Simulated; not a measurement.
# Band-structure calculation, with input and output: Ir

- system: Ir (Fm-3m, 1 atom in the cell)
- method: DFT LDA, scalar-relativistic, plane waves, PAW, no spin polarisation

The structure derives from an entry of the Crystallography Open Database. Figures and captions count atoms from 1; the log counts them from 0 in places.

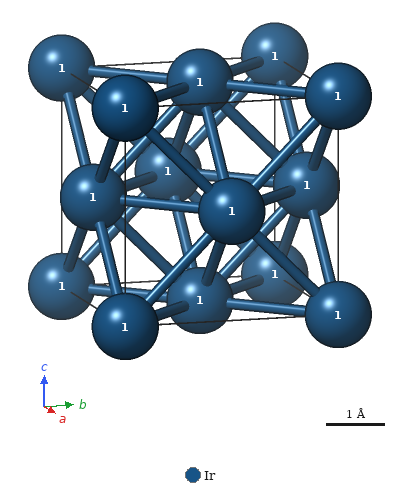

**Figure 1.** The structure (ball-and-stick view of the cell 4 times as large as that of the calculation, set on its symmetry axes, seen slightly off an axis; atoms are numbered from 1 in the order of the input).

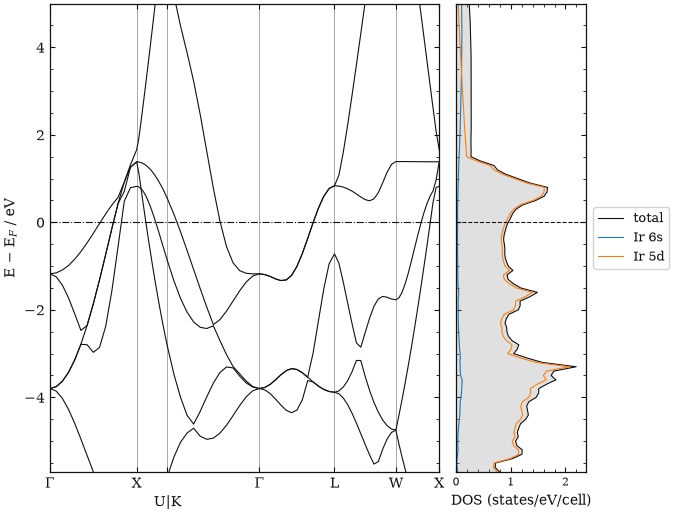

**Figure 2.** Band structure along Γ–X–U|K–Γ–L–W–X and density of states (projected on Löwdin-orthogonalised atomic shells), with energies from the Fermi level. Bands cross the Fermi level: a metal at this level of theory.

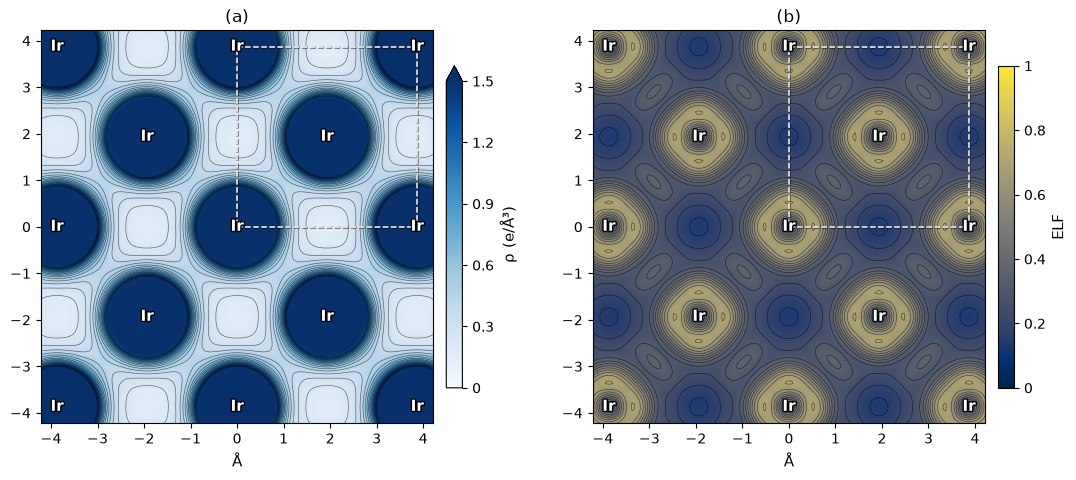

**Figure 3.** (a) valence pseudo-density; (b) electron localisation function on the (001) plane of the conventional cell. The section cuts through Ir sites. Away from the nuclei the density in this plane falls to 0.16 e/Å³ at its lowest. The strong features right at Ir lie inside the PAW spheres (semicore, d or f shells) and say nothing about bonding. The fields are those of the smooth PAW valence density.

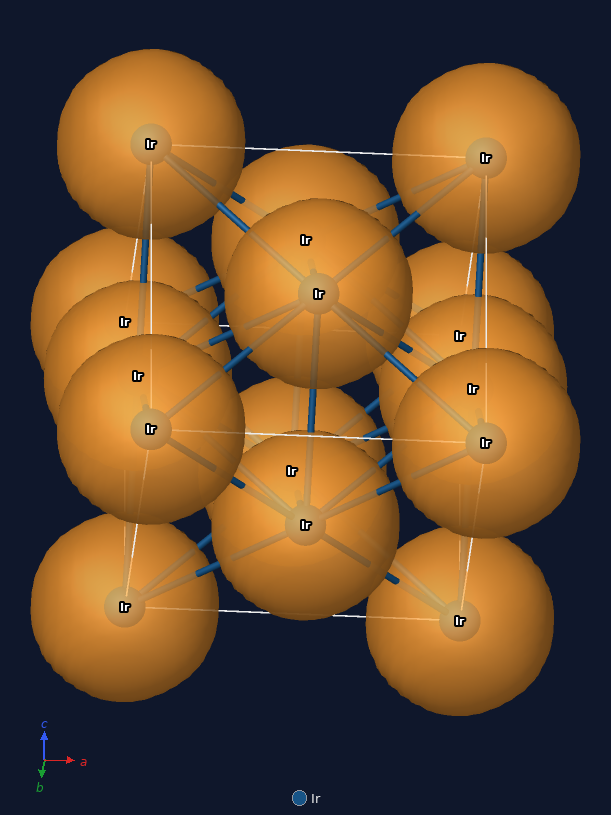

**Figure 4.** Isosurface of the valence charge density (pseudo) at 0.6 e/Å³ (orange), seen at an oblique angle. Sticks mark near contacts. The outline is the cell set on symmetry axes. At this value the density breaks into separate islands; it holds about 80 % of the electrons treated as valence (semicore included). It is pinched off along the Ir–Ir (2.74 Å) contacts. On the grid the lowest density along these lines, outside the cores, is 0.43 e/Å³ (Ir–Ir, 2.74 Å).

These pictures come from the run below.

## Input file
```yaml
crystal:
  lattice:
    - [0.0, 1.9353304886, 1.9353304886]
    - [1.9353304886, 0.0, 1.9353304886]
    - [1.9353304886, 1.9353304886, 0.0]
  atoms:
    - { symbol: Ir, position: [0.0, 0.0, 0.0] }
basis:
  ecutwfc: 420
kpoints:
  mp_grid: { grid: [18, 18, 18] }
  band_path:
    path:
      - [[0.0, 0.0, 0.0], [0.5, 0.0, 0.5], [0.625, 0.25, 0.625]]
      - [[0.375, 0.375, 0.75], [0.0, 0.0, 0.0], [0.5, 0.5, 0.5], [0.5, 0.25, 0.75], [0.5, 0.0, 0.5]]
    npoints: 14
hamiltonian:
  xc: lda
scf:
  occupations: { method: gaussian, width: 0.1 }
  n_extra_bands: 6
output:
  forces: true
  stress: true
  eigenvalues: true
  populations: true
  dos: { projected: true, de: 0.02, nscf_kmesh: { grid: [27, 27, 27] } }
  bader: true
  write_density: true
  write_potential: true
  elf: true
  volumetric_format: npy
```

Command:
```bash
dft run input.yaml --threads 1 --pin off --max-ram 2560MiB --backend cpu --events-out ev --progress --plain --runs-dir out
```

## The program's output
```
scf.n_extra_bands = 6 over 9 filled bands (N_el = 17.0): the run solves 15 bands
Engine: dft, aarch64-unknown-linux-gnu
Pseudopotentials: kind: paw
Pseudopotential: Ir, paw, valence charge 17, recommended cutoff 420 eV (normal), Ir.paw
Functional definition: SPW92
  exchange = slater_x
  correlation = pw_c
Crystal: 1 atoms, lattice volume = 14.498 Å³
Basis set: ecut = 420 eV, 283 PW (Γ)
Bands: 15, of which v1, the nominal top of the filled ones, is band 9 counted from 1 (8 counted from 0)
Symmetry: 48 space group operations
Space group: Fm-3m (ITA 225), of the structure as read, at distance tolerance 2.4e-5 Å
k-points: 195 of 5832
Non-local potential: Ir, projectors of the file, l = 0: 3, l = 1: 2, l = 2: 2, l = 3: 1
PAW form: soft (Blöchl's): semilocal exchange-correlation on the pseudo side does not see the compensation charge
PAW frozen core: Ir, regenerated for the run's functional, and the local potential with it (the file was generated under x = pbe(κ = 0.804, μ = 0.2195149727645171), c = pbe(β = 0.06672455060314922))
PAW one-centre angular grid: Ir, 590 points (default); XC on 64 Gauss nodes
Initial density: superposition of atomic densities (neutral atoms: chi_scale 0, normalization atom), corrected by the library's trained network
Initial wavefunctions: pseudopotential atomic-orbital guess
Functional: x = slater, c = lda
SCF iter   1: F=—  HF=-11663.361423 eV  |F-HF|=—  |Δ(HF+E_count)|=         —  Δρ=5.61e-3  dr2=6.89e-4  ethr=1.77e-3  ⟨swp⟩=5.0  Hψ=15321  notcnv=0  defer=100
preconditioner: auto → none  [metal: Δε(μ)=0.015 eV  Ē_g=17.910 eV  σ=0.100 eV  W_gap=0.08  n_scr=0 (ndim 8)  ℏωp=29.3 eV  f_vac=0.000  D(μ)=1.06/eV (n_scr^D=14)]
SCF iter   2: F=—  HF=-11663.361187 eV  |F-HF|=—  |Δ(HF+E_count)|=   2.36e-4  Δρ=2.87e-3  dr2=1.91e-4  ethr=4.05e-6  ⟨swp⟩=1.5  Hψ=4751  notcnv=0  defer=113
SCF iter   3: F=—  HF=-11663.361304 eV  |F-HF|=—  |Δ(HF+E_count)|=   1.17e-4  Δρ=7.83e-4  dr2=9.04e-5  ethr=1.12e-6  ⟨swp⟩=2.0  Hψ=3539  notcnv=0  defer=113
SCF iter   4: F=—  HF=-11663.361271 eV  |F-HF|=—  |Δ(HF+E_count)|=   3.26e-5  Δρ=2.23e-4  dr2=6.55e-6  ethr=5.32e-7  ⟨swp⟩=2.5  Hψ=3546  notcnv=0  defer=113
SCF iter   5: F=—  HF=-11663.361269 eV  |F-HF|=—  |Δ(HF+E_count)|=   2.27e-6  Δρ=6.21e-5  dr2=4.00e-7  ethr=3.86e-8  ⟨swp⟩=2.3  Hψ=3421  notcnv=0  defer=113
SCF iter   6: F=-11663.361269 eV  HF=-11663.361269 eV  |F-HF|=6.31e-10  |Δ(HF+E_count)|=   1.31e-7  Δρ=2.69e-6  dr2=9.18e-10  ethr=5.88e-10  ⟨swp⟩=10.5  Hψ=16383  notcnv=0
SCF 1 converged in 6 iterations: F = -11663.361269 eV  dr2 = 9.18e-10
  greatest PAW one-centre occupation: 1.000 electrons in one spin orbital (limit 2), on the Ir atom at site 0 (counted from 0), in its partial waves of l = 0
NSCF: frozen V_eff on 86 k-points
NSCF: frozen V_eff on 560 k-points
SCF converged after 6 iterations
Free energy (F): -11663.361269 eV
Harris-Foulkes:  -11663.361269 eV  (|F-HF|=6.31e-10)
Internal energy: -11663.355957 eV  (E = F + TS)
E sigma→0 (E₀):  -11663.358613 eV
Entropy (-TS):   -0.005312 eV (-5.312 meV/atom)
Fermi energy:    24.713623 eV
--- Per-component energies (eV) ---
  E_band       = -100.133694
  E_kinetic    = 622.513682
  E_local      = -1099.216795  (includes V_loc(G=0)·N_el)
  E_nonlocal   = 79.620960
  E_hartree    = 417.258146
  E_xc         = -266.148362
  E_vxc        = -299.529255  (∫ρ·V_xc dr)
  E_paw        = -8953.113826  (= ΣΔE_a)
  E_vpaw       = -238.037545  (= ΣTr[D̂ρ^β])
  E_aug_tail   = 0.000040  (compensation charges beyond the density's cutoff)
  E_ewald      = -2464.681403
  E_core_change = 0.411602  (= ΣΔE_core)
  E_smearing   = -0.005312  (= −TS)
  E_closure    = -0.000000  (closes the sum)
  Σ components = -11663.361269   (vs F -11663.361269, Δ=0.00e0)
--- Forces (eV/Å), atoms counted from 1 ---
  atom   1  Ir    -0.00000000     0.00000000     0.00000000
  max |Σ_I F_I| component: 4.93e-32 eV/Å
--- Stress (GPa, compression-positive) ---
      -16.811840      -0.000000       0.000000
        0.000000     -16.811840      -0.000000
        0.000000       0.000000     -16.811840
  P = ⅓ Tr σ = -16.8118 GPa (-168.118 kbar)
--- Band table (eV; the first three rows and the last of 195) ---
  k-point 0: bands = ["-68.1953", "-24.6184", "-24.6184", "-24.6184", "13.7859", "20.9154", "20.9154", "20.9154", "23.5371", "23.5371", "38.4085", "43.7301", "43.7301", "43.7301", "49.2135"]
  k-point 1: bands = ["-68.1936", "-24.6411", "-24.6215", "-24.6215", "13.9210", "20.8442", "20.9733", "20.9733", "23.4994", "23.4994", "38.6400", "43.0929", "43.9527", "43.9527", "49.9868"]
  k-point 2: bands = ["-68.1885", "-24.7061", "-24.6305", "-24.6305", "14.3124", "20.6616", "21.1253", "21.1253", "23.4170", "23.4170", "39.2771", "41.7778", "44.6023", "44.6023", "51.3123"]
  k-point 194: bands = ["-68.1175", "-25.1341", "-25.0621", "-24.8947", "18.5790", "19.4791", "20.5006", "23.0485", "26.1036", "32.5463", "32.8603", "34.1401", "37.7490", "48.9233", "49.6289"]
--- Löwdin populations: 1 site ---
  site symbol       q [e]
     0     Ir     16.8036
  spilling = 0.011552 (of n_electrons = 17.000000)
--- Bader charges: 1 site ---
  site symbol  charge [e]  shift [e]
     0     Ir      0.0000     0.0000
  estimated error of the sums over rays = 6.3e-7 e
```

## File bader_charges.tsv
```
# site	symbol	x_ang	y_ang	z_ang	partial_charge_e	electrons	volume_ang3	relative_density_drop	shared_charge_e	partial_wave_shift_e
# quadrature_error_electrons = 6.3e-7
0	Ir	0.0000	0.0000	0.0000	0.00000	77.00000	14.50	-	0.00000	0.00000
```

## Results in brief

```tsv
quantity	value
outcome	converged
space group (tolerance 0.01 Å)	Fm-3m (225)
electrons treated	17
free energy	−11663.3613 eV
Fermi energy	24.714 eV
gap on the k-point mesh	none (metallic)
pressure	−16.81 GPa
largest force (length of the vector)	under 0.001 eV/Å
hardware	1 thread of Arm Neoverse V2, 24 GiB of memory available, shared host
wall time	8.3 s
peak memory	0.31 GiB
```

Spin–orbit coupling is left out, which matters for Ir. The cell is under a tension of 16.8 GPa at this level, so it is not at its equilibrium volume.
